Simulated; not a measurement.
**Single-point calculation of Li8Nb8HO23 (charge −1) (part 1 of 2)**

- system: Li8Nb8HO23 (defect cell, 40 atoms in the cell, total charge −1)
- method: DFT PBE, scalar-relativistic, plane waves, PAW, spin-polarised

The structure derives from an entry of the Crystallography Open Database.

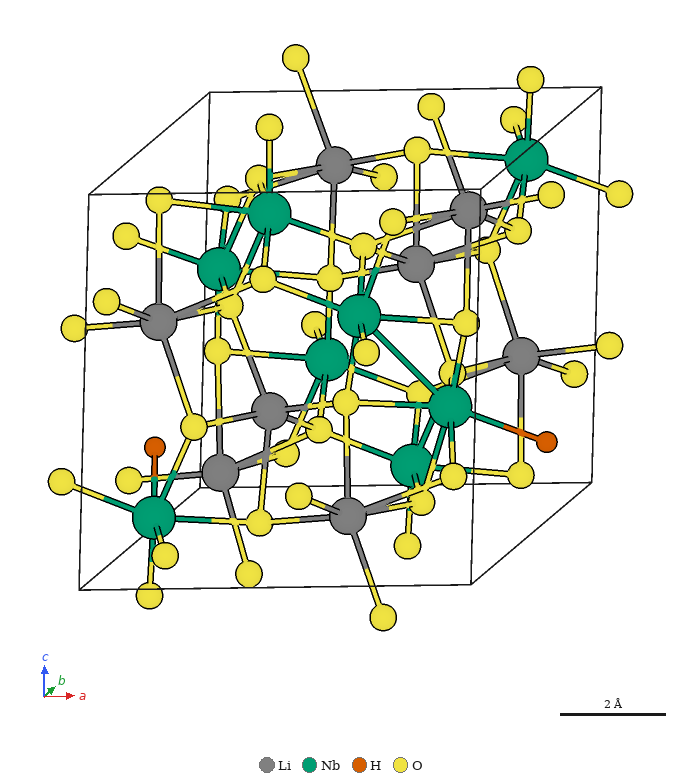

The structure (ball-and-stick view of the cell of the calculation, seen slightly off an axis; bonded neighbours outside the cell are drawn too). An atom can appear more than once, as a periodic image.

Input
```yaml
crystal:
  lattice:
    - [-5.212, -3.00915, 4.785333]
    - [5.212, -3.00915, 4.785333]
    - [0.0, 6.018299, 4.785333]
  atoms:
    - { symbol: Li, position: [0.3688871992, 0.354939346, 0.3554628892] }
    - { symbol: Li, position: [0.8565127461, 0.8529082974, 0.3598229475] }
    - { symbol: Li, position: [0.8626512005, 0.3572885347, 0.856364759] }
    - { symbol: Li, position: [0.3645426818, 0.8653682961, 0.8454366794] }
    - { symbol: Li, position: [0.6404408413, 0.1369631895, 0.1431585755] }
    - { symbol: Li, position: [0.1494178137, 0.6749614564, 0.1202738398], spin: 0.2 }
    - { symbol: Li, position: [0.1420460008, 0.1459904984, 0.6385347925] }
    - { symbol: Li, position: [0.6455152457, 0.6429514277, 0.6495687939] }
    - { symbol: Nb, position: [0.1443818924, 0.1395164594, 0.145157585], spin: 0.2 }
    - { symbol: Nb, position: [0.6484662111, 0.6431486395, 0.1394656316] }
    - { symbol: Nb, position: [0.6521342042, 0.1518726726, 0.6451439331], spin: 0.12 }
    - { symbol: Nb, position: [0.1425740584, 0.6431455534, 0.6433080421] }
    - { symbol: Nb, position: [0.8318611783, 0.3443686493, 0.364013117], spin: 0.22 }
    - { symbol: Nb, position: [0.360615196, 0.8538025025, 0.3578253634] }
    - { symbol: Nb, position: [0.3553275141, 0.3546383119, 0.8554307938] }
    - { symbol: Nb, position: [0.8554234268, 0.8596594517, 0.8542705276] }
    - { symbol: H, position: [0.0729066765, 0.3698538321, 0.2641508975], spin: 0.2 }
    - { symbol: O, position: [0.5886996487, 0.8888846027, 0.2581353424] }
    - { symbol: O, position: [0.5852848331, 0.3939196938, 0.7590945925] }
    - { symbol: O, position: [0.0851878092, 0.8907807932, 0.7563204402] }
    - { symbol: O, position: [0.2576354432, 0.0843211355, 0.3871193698] }
    - { symbol: O, position: [0.7638535887, 0.5817839187, 0.3874908372] }
    - { symbol: O, position: [0.7531182402, 0.0825917936, 0.8991319415] }
    - { symbol: O, position: [0.2554622623, 0.586938104, 0.8855630978] }
    - { symbol: O, position: [0.3748746175, 0.2711537731, 0.0949411615] }
    - { symbol: O, position: [0.891914195, 0.7565218414, 0.0829964347] }
    - { symbol: O, position: [0.8953034281, 0.2528527739, 0.5977236573], spin: 0.05 }
    - { symbol: O, position: [0.3922585645, 0.7598729919, 0.5866656983] }
    - { symbol: O, position: [0.9151117267, 0.1108367268, 0.2465228918] }
    - { symbol: O, position: [0.417465609, 0.6119671518, 0.2415962068] }
    - { symbol: O, position: [0.4146819167, 0.1175650254, 0.7499032228] }
    - { symbol: O, position: [0.9131871963, 0.6119538919, 0.737881983] }
    - { symbol: O, position: [0.7431272695, 0.4153784472, 0.1049504752] }
    - { symbol: O, position: [0.243632626, 0.9134734245, 0.1060191087] }
    - { symbol: O, position: [0.2418722966, 0.4139693603, 0.609023103] }
    - { symbol: O, position: [0.7423850554, 0.9191077387, 0.6116700603] }
    - { symbol: O, position: [0.5989276225, 0.2342913398, 0.406279971] }
    - { symbol: O, position: [0.1148839659, 0.7402796479, 0.4117060176] }
    - { symbol: O, position: [0.1058912802, 0.2461323287, 0.9208437084] }
    - { symbol: O, position: [0.6113243603, 0.7423301282, 0.9118261533] }
magnetization:
  spin_polarized: true
total_charge: -1
basis:
  ecutwfc: 420
  fft_grid_basis: typed
kpoints:
  mp_grid: { grid: [3, 3, 3] }
hamiltonian:
  xc: pbe
  pseudopotentials: { kind: paw }
scf:
  occupations: { method: gaussian, width: 0.05 }
output:
  forces: true
  stress: false
  eigenvalues: true
  bader: true
  write_density: true
  volumetric_format: npy
  populations: true
```

Machine: 4 threads of Arm Neoverse V1, 24 GiB of memory available, shared host.

Run as:
```bash
dft run input.yaml --threads 4 --pin off --max-ram 10240MiB --backend cpu --events-out ev --progress --plain --runs-dir out
```

What the program printed
```
Engine: dft, aarch64-unknown-linux-gnu
Pseudopotentials: kind: paw
Pseudopotential: Li, paw, valence charge 3, recommended cutoff 420 eV (normal), Li.paw
Pseudopotential: Nb, paw, valence charge 13, recommended cutoff 420 eV (normal), Nb.paw
Pseudopotential: H, paw, valence charge 1, recommended cutoff 420 eV (normal), H.paw
Pseudopotential: O, paw, valence charge 6, recommended cutoff 420 eV (normal), O.paw
Functional definition: PBE
  parameter kappa = 0.804
  parameter beta = 0.06672455060314922
  exchange = pbe_x(kappa = kappa, mu = beta*pi^2/3)
  correlation = pbe_c(beta = beta)
Crystal: 40 atoms, lattice volume = 450.310 Å³
Basis set: ecut = 420 eV, 8769 PW (Γ), exchange–correlation on 108×108×108 points (8 copies of the dense FFT grid, shifted against one another)
Bands: 175, of which v1, the nominal top of the filled ones, is band 134 counted from 1 (133 counted from 0)
Symmetry: 1 space group operations
Space group: P1 (ITA 1), of the structure as read, at distance tolerance 7.7e-5 Å
Magnetic group: BNS 1.1 (UNI 1), of the structure as read, at distance tolerance 7.7e-5 Å
k-points: 14 of 27 (time reversal used)
Non-local potential: Li, projectors of the file, l = 0: 3, l = 1: 2, l = 2: 1
Non-local potential: Nb, projectors of the file, l = 0: 3, l = 1: 2, l = 2: 2, l = 3: 1
Non-local potential: H, projectors of the file, l = 0: 2, l = 1: 1
Non-local potential: O, projectors of the file, l = 0: 2, l = 1: 2, l = 2: 1
PAW form: soft (Blöchl's): semilocal exchange-correlation on the pseudo side does not see the compensation charge
PAW one-centre angular grid: Li, 110 points (default); XC on 64 Gauss nodes
PAW one-centre angular grid: Nb, 590 points (default); XC on 64 Gauss nodes
PAW one-centre angular grid: H, 110 points (default); XC on 64 Gauss nodes
PAW one-centre angular grid: O, 110 points (default); XC on 64 Gauss nodes
Initial density: superposition of atomic densities (chi_scale 0.1, normalization cell, long waves kept (reshape's long-wave potential 0.16 eV rms))
Starting moments: Σ|m| = 0.99 μB on 6 of 40 sites
Initial wavefunctions: pseudopotential atomic-orbital guess
Functional: x = pbe(κ = 0.804, μ = 0.2195149727645171), c = pbe(β = 0.06672455060314922)
SCF iter   1: F=—  HF=-51155.646919 eV  |F-HF|=—  |Δ(HF+E_count)|=         —  Δρ=3.76e-2 (↑3.66e-2 ↓3.76e-2)  dr2=2.83e1  dr2_m=3.59e-2  M=0.000 μB ∫|m|=0.132 μB  β_m=0.30  ethr=3.10e-3  ⟨swp⟩=6.0  Hψ=16932  notcnv=0  defer=276
Mixer restart at iter 1: flushing history
preconditioner: auto → Resta (q_TF=auto, 2.502 Å⁻¹)  ε∞=4.9  [insulator: Δε(μ)=0.279 eV  Ē_g=12.084 eV  σ=0.050 eV  W_gap=1.00  n_scr=110 (ndim 8)  ℏωp=24.0 eV  f_vac=0.000  D(μ)=0.00/eV (n_scr^D=0)  ε∞_Penn≈4.9]
spin=Collinear: Resta preconditioning applied to the charge; magnetization (m = ρ↑ − ρ↓) channel mixes plain (no charge-response kernel on spin).
SCF iter   2: F=—  HF=-51152.353811 eV  |F-HF|=—  |Δ(HF+E_count)|=    3.29e0  Δρ=2.24e-2 (↑2.15e-2 ↓2.24e-2)  dr2=7.35e0  dr2_m=1.88e-2  M=0.000 μB ∫|m|=0.104 μB  β_m=0.42  ethr=3.10e-3  ⟨swp⟩=2.4  Hψ=7704  notcnv=0  defer=945
SCF iter   3: F=—  HF=-51152.910073 eV  |F-HF|=—  |Δ(HF+E_count)|=   5.56e-1  Δρ=1.09e-2 (↑1.07e-2 ↓1.09e-2)  dr2=1.42e0  dr2_m=4.08e-3  M=0.000 μB ∫|m|=0.062 μB  β_m=0.60  ethr=2.74e-3  ⟨swp⟩=2.0  Hψ=5155  notcnv=0  defer=945
SCF iter   4: F=—  HF=-51153.398089 eV  |F-HF|=—  |Δ(HF+E_count)|=   4.88e-1  Δρ=2.98e-3 (↑2.98e-3 ↓2.91e-3)  dr2=1.83e-1  dr2_m=9.80e-5  M=0.000 μB ∫|m|=0.019 μB  β_m=0.67  ethr=5.28e-4  ⟨swp⟩=2.4  Hψ=7892  notcnv=0  defer=942
SCF iter   5: F=—  HF=-51153.404740 eV  |F-HF|=—  |Δ(HF+E_count)|=   6.65e-3  Δρ=1.68e-3 (↑1.67e-3 ↓1.68e-3)  dr2=5.18e-2  dr2_m=1.27e-5  M=0.000 μB ∫|m|=0.009 μB  β_m=0.66  ethr=6.83e-5  ⟨swp⟩=2.0  Hψ=7225  notcnv=0  defer=942
SCF iter   6: F=—  HF=-51153.413665 eV  |F-HF|=—  |Δ(HF+E_count)|=   8.93e-3  Δρ=5.95e-4 (↑5.95e-4 ↓5.93e-4)  dr2=7.75e-3  dr2_m=2.98e-6  M=0.000 μB ∫|m|=0.006 μB  β_m=0.76  ethr=1.93e-5  ⟨swp⟩=2.0  Hψ=7025  notcnv=0  defer=942
SCF iter   7: F=—  HF=-51153.419749 eV  |F-HF|=—  |Δ(HF+E_count)|=   6.08e-3  Δρ=3.55e-4 (↑3.55e-4 ↓3.53e-4)  dr2=2.36e-3  dr2_m=4.35e-7  M=0.000 μB ∫|m|=0.004 μB  β_m=0.74  ethr=2.89e-6  ⟨swp⟩=2.0  Hψ=7644  notcnv=0  defer=942
SCF iter   8: F=—  HF=-51153.420259 eV  |F-HF|=—  |Δ(HF+E_count)|=   5.11e-4  Δρ=1.74e-4 (↑1.73e-4 ↓1.74e-4)  dr2=5.69e-4  dr2_m=1.89e-7  M=0.000 μB ∫|m|=0.003 μB  β_m=0.73  ethr=8.80e-7  ⟨swp⟩=2.0  Hψ=7038  notcnv=0  defer=942
SCF iter   9: F=—  HF=-51153.420380 eV  |F-HF|=—  |Δ(HF+E_count)|=   1.21e-4  Δρ=5.95e-5 (↑5.95e-5 ↓5.67e-5)  dr2=1.02e-4  dr2_m=7.56e-8  M=0.000 μB ∫|m|=0.002 μB  β_m=0.77  ethr=2.12e-7  ⟨swp⟩=2.0  Hψ=6858  notcnv=0  defer=942
SCF iter  10: F=—  HF=-51153.420424 eV  |F-HF|=—  |Δ(HF+E_count)|=   4.40e-5  Δρ=4.62e-5 (↑4.56e-5 ↓4.62e-5)  dr2=4.00e-5  dr2_m=3.10e-8  M=0.000 μB ∫|m|=0.001 μB  β_m=0.68  ethr=3.79e-8  ⟨swp⟩=2.0  Hψ=6978  notcnv=0  defer=942
SCF iter  11: F=—  HF=-51153.420394 eV  |F-HF|=—  |Δ(HF+E_count)|=   3.05e-5  Δρ=2.41e-5 (↑2.27e-5 ↓2.41e-5)  dr2=1.29e-5  dr2_m=1.72e-8  M=0.000 μB ∫|m|=0.001 μB  β_m=0.60  ethr=1.49e-8  ⟨swp⟩=2.0  Hψ=7078  notcnv=0  defer=942
SCF iter  12: F=—  HF=-51153.420395 eV  |F-HF|=—  |Δ(HF+E_count)|=   1.20e-6  Δρ=8.54e-6 (↑7.91e-6 ↓8.54e-6)  dr2=1.21e-6  dr2_m=1.02e-8  M=0.000 μB ∫|m|=0.001 μB  β_m=0.79  ethr=4.82e-9  ⟨swp⟩=2.1  Hψ=6390  notcnv=0  defer=942
SCF iter  13: F=—  HF=-51153.420396 eV  |F-HF|=—  |Δ(HF+E_count)|=   1.33e-6  Δρ=4.49e-6 (↑4.49e-6 ↓4.49e-6)  dr2=3.71e-7  dr2_m=3.67e-9  M=0.000 μB ∫|m|=0.000 μB  β_m=0.76  ethr=4.52e-10  ⟨swp⟩=2.0  Hψ=7644  notcnv=0  defer=942
SCF iter  14: F=—  HF=-51153.420397 eV  |F-HF|=—  |Δ(HF+E_count)|=   1.55e-7  Δρ=2.62e-6 (↑2.62e-6 ↓2.52e-6)  dr2=1.17e-7  dr2_m=1.57e-9  M=0.000 μB ∫|m|=0.000 μB  β_m=0.70  ethr=1.38e-10  ⟨swp⟩=2.0  Hψ=7252  notcnv=0  defer=942
SCF iter  15: F=—  HF=-51153.420397 eV  |F-HF|=—  |Δ(HF+E_count)|=   1.70e-8  Δρ=1.18e-6 (↑1.18e-6 ↓9.27e-7)  dr2=2.67e-8  dr2_m=4.87e-10  M=0.000 μB ∫|m|=0.000 μB  β_m=0.82  ethr=3.73e-11  ⟨swp⟩=9.4  Hψ=22909  notcnv=0
SCF iter  16: F=-51153.420397 eV  HF=-51153.420397 eV  |F-HF|=2.37e-9  |Δ(HF+E_count)|=   6.77e-9  Δρ=5.94e-7 (↑5.05e-7 ↓5.94e-7)  dr2=5.00e-9  dr2_m=1.84e-10  M=0.000 μB ∫|m|=0.000 μB  ethr=9.97e-12  ⟨swp⟩=3.0  Hψ=11032  notcnv=0
SCF 1 converged in 16 iterations: F = -51153.420397 eV  dr2 = 5.00e-9
  greatest PAW one-centre occupation: 1.000 electrons in one spin orbital (limit 2), on the Li atom at site 5 (counted from 0), in its partial waves of l = 0
```

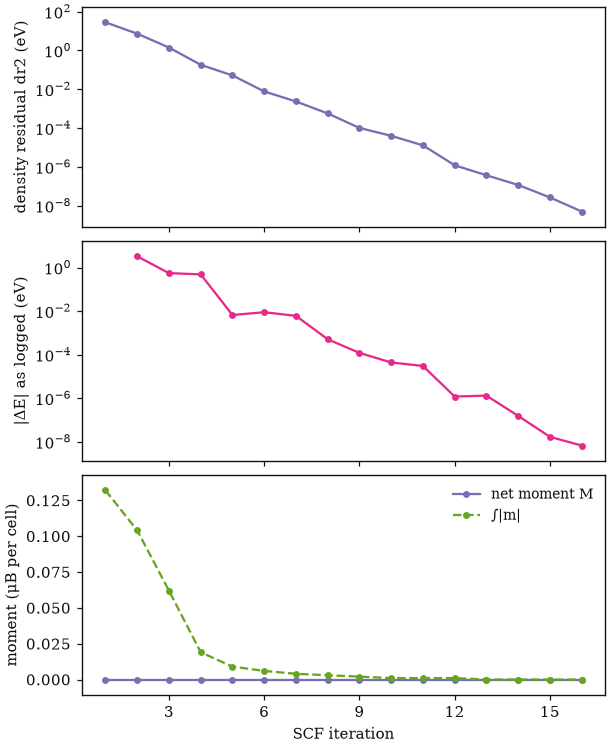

Convergence of the self-consistent field: density residual dr2, size of the energy change and magnetic moment against the SCF iteration. The residual falls at every step. The net moment stays at 0.0 μB per cell, and ∫|m| falls to zero.

```
WARN: the starting moments were not kept: the SCF closed with an absolute magnetisation of 1.3e-4 μB, where they sum to 0.99 μB in size (6 sites). That is at most 0.1 of that sum. Measured as dr2_m measures the in/out step, that magnetisation stands 1.4e-9 eV from none, at or under the dr2_threshold of 1.0e-7 eV: it is no larger than a step whose dr2_m would equal this threshold. The system may hold no moment; this SCF shows only that its start led to no more than that. To try another start: raise the starting moments (crystal.atoms[].spin, magnetization.per_species, magnetization.initial_magnetization, or on a non-collinear deck that types none of these the spinor_matrix: blocks that start its atoms; where the total moment is fixed, keep their sum and leave initial_magnetization as it is; typed ones take the place of any that the run laid by itself, positive ones on a crystal's lanthanoids without a Hubbard term where scf.initial_density.shell_occupations: [] is typed) or, if the notice of its spin-set hold's release reads "site moments contracting" or "site moments show no strong build", lengthen the hold (scf.mixing.spin_hold: { on: { confirm: 4 } }). Each may lead to a state that holds a moment. A second SCF, from the converged charge density, with the starting moments and any scf.initial_density.shell_occupations laid on it anew, would have followed, and was not run: the deck does not ask for one (magnetization.retry_lost_moments is false, the default). To let it run, set magnetization.retry_lost_moments: true and run the deck again, where that key's refused combinations let it; where memory then withholds it, that run's warning says so.
SCF converged after 16 iterations
Magnetization: 0.0000 μB (134.0000 up, 134.0000 down)
Absolute magnetization: 0.0001 μB (∫|ρ↑−ρ↓|, with the PAW one-centre terms)
Spin contamination: 0.0000 ħ² per cell (⟨S²⟩ above its minimum at these occupations)
Per-site moments (μB) at R_I (Å): [(3.9961471512356675e-8, 0.8176573567924099), (-5.0794918709966386e-8, 0.8838371038837486), (-6.290703235688069e-8, 0.855047909472664), (-2.107677468480914e-8, 0.8546635512619348), (6.0567411490791266e-9, 0.8504790015826713), (-5.0214777580247554e-8, 0.832164861544718), (3.902467128625685e-8, 0.8428527842086624), (-1.4777634439547265e-8, 0.8661781212767613), (-3.0077543808510834e-6, 0.7746097398672656), (-1.7010391389464051e-6, 0.7722376341571855), (-1.5917458384747969e-6, 0.7821537346675593), (-2.9693441638582836e-6, 0.7749656877642934), (2.0045949337168507e-5, 0.7741135686813715), (-2.728083477791054e-6, 0.7730103194888008), (-8.710737900325684e-6, 0.7831219389075144), (-2.518580671235911e-6, 0.7727386877763772), (-7.003381620798188e-8, 0.8111536308022448), (2.3853043193222205e-7, 0.7784320253810538), (1.0573594607030635e-6, 0.7831219389075144), (-2.5686761731728913e-8, 0.7793073386784538), (-7.20616697566862e-8, 0.7856596100683739), (-1.742572271272242e-6, 0.7741135686813715), (1.02373074413021e-6, 0.7727386877763772), (-1.6744721931390815e-9, 0.7880320553533745), (-4.7564174150788636e-7, 0.7895582666418062), (4.510716869295641e-9, 0.784659766762435), (2.9863016222312157e-6, 0.8087268194708473), (-1.7540692818611409e-9, 0.7730103194888008), (-2.940773584175876e-7, 0.7800717458519787), (2.112755195708414e-7, 0.787142720047537), (2.4084937092818653e-6, 0.8101272329897595), (4.6543560536933135e-8, 0.7749656877642934), (-1.1435388791457e-7, 0.7722376341571855), (6.439989427746976e-9, 0.7746097398672656), (5.376463974907583e-7, 0.7807193650556056), (-5.0538137868695e-7, 0.7821537346675593), (9.596244616097585e-7, 0.8076176217619436), (1.999665816309309e-8, 0.7820578673607839), (2.491556916140543e-7, 0.7770557900454582), (-1.1071742810759689e-7, 0.7778762507975363)]
Free energy (F): -51153.420397 eV
Harris-Foulkes:  -51153.420397 eV  (|F-HF|=2.37e-9)
Internal energy: -51153.420192 eV  (E = F + TS)
E sigma→0 (E₀):  -51153.420295 eV
Entropy (-TS):   -0.000204 eV (-0.005 meV/atom)
Fermi energy:    10.105906 eV
--- Per-component energies (eV) ---
  E_band       = -2291.920990
  E_kinetic    = 7401.361245
  E_local      = -18952.240151  (includes V_loc(G=0)·N_el)
  E_nonlocal   = 1765.387062
  E_hartree    = 6640.561617
  E_xc         = -3215.718834
  E_vxc        = -4015.411331  (∫ρ·V_xc dr)
  E_paw        = -28381.609078  (= ΣΔE_a)
  E_vpaw       = -1772.195844  (= ΣTr[D̂ρ^β])
  E_aug_tail   = 0.055309  (compensation charges beyond the density's cutoff)
  E_ewald      = -16411.217364
  E_smearing   = -0.000204  (= −TS)
  E_closure    = 0.000000  (closes the sum)
  E_deformation_potential = -16.384985  (in the stress; not in F)
  Σ components = -51153.420397   (vs F -51153.420397, Δ=0.00e0)
```

The run behind this (40 atoms in its input) needed 5.3 min of wall time on 4 threads of Arm Neoverse V1. The machine was shared with other jobs. The program was a development build.
